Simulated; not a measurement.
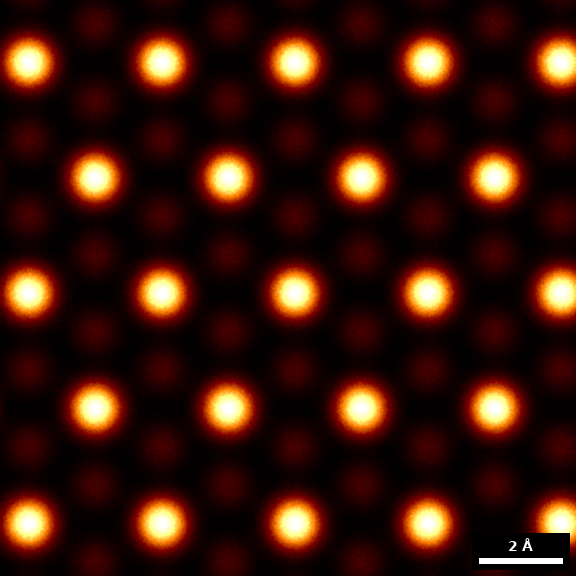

HAADF-like image of a crystal. Simulated incoherent Z contrast: every atom adds Z^1.7 spread by a probe of 0.92 Å full width; channelling and multiple scattering are left out. Shot noise was added.

Q: What two-dimensional lattice does the image show, and how large is its cell?

A: The pattern repeats on a hexagonal net with a repeat of 3.2 Å.

Q: Which plane group does this projection have?

A: p6mm: sixfold points with mirror lines through them.

Q: How many columns does the smallest repeating cell hold, and how many levels of brightness?

A: 3 columns in the primitive cell of 9.1 Å², with 2 levels of brightness (about 100, 15 % of the brightest, counted from the darkest point).

The crystal is FeH$_{2}$O$_{2}$ (P-3m1, No. 164) seen along [001]. Atomic positions: the end point of a relaxation with the program, DFT PBE, scalar-relativistic, plane waves, PAW.

Timing: the PBE cell relaxation behind this (5 atoms in its input) needed 2.3 min on one thread of Arm Neoverse V2, with a peak memory of 0.47 GiB. The host was shared with other jobs. The program was a development build.
